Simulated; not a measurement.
Input structure:

```yaml
crystal:
  lattice:
    - [3.92293, 0.00000, 0.00000]
    - [0.00000, 3.92293, 0.00000]
    - [0.00000, 0.00000, 11.99524]
  atoms:
    - { symbol: Sr, position: [0.00000, 0.00000, 0.00000] }
    - { symbol: P, position: [0.50000, 0.50000, 0.14243] }
    - { symbol: P, position: [0.00000, 0.00000, 0.35757] }
    - { symbol: Rh, position: [0.50000, 0.00000, 0.25000] }
    - { symbol: Rh, position: [0.00000, 0.50000, 0.25000] }
    - { symbol: Sr, position: [0.50000, 0.50000, 0.50000] }
    - { symbol: P, position: [0.00000, 0.00000, 0.64243] }
    - { symbol: P, position: [0.50000, 0.50000, 0.85757] }
    - { symbol: Rh, position: [0.00000, 0.50000, 0.75000] }
    - { symbol: Rh, position: [0.50000, 0.00000, 0.75000] }
```

Q: Give a crystallographic description of this input.

A: The material is SrP2Rh2. It belongs to space group I4/mmm (No. 139) and has a body-centred tetragonal lattice. This arrangement goes by the name ThCr₂Si₂ type. The cell comprises 2 formula units: 2 Sr, 4 P, 4 Rh. Each Sr atom is coordinated by eight P in a distorted cubic arrangement at 3.26 Å. The coordination shell of P holds four Sr and four Rh (3.26 Å to Sr, 2.35 Å to Rh). The coordination shell of Rh holds four P in a tetrahedral arrangement at 2.35 Å. Some metal-metal contacts may not be counted. With all bonds counted the structure is a three-dimensional framework. Leaving out the bonds to Sr, what remains is PRh layers parallel to (001).

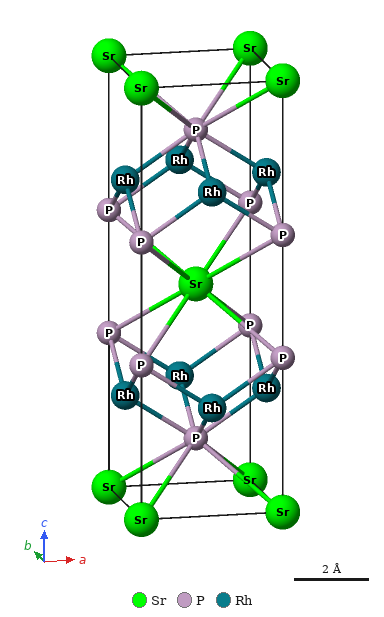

Ball-and-stick drawing of the structure, looking slightly off an axis. The lines enclose the conventional unit cell; boundary atoms appear with their images.

The cell started as a structure listed in the Materials Project. Earlier steps of the study may have refined or changed the cell and positions. It went into a calculation with the program.

Cost: the PBE single point behind this (5 atoms in its input) needed 3.9 s of wall time on one thread (processor not recorded). Command: `dft run input.yaml --threads 1 --pin off --max-ram 1331MiB --backend cpu --events-out ev --progress --plain --runs-dir out`. The program was a development build.
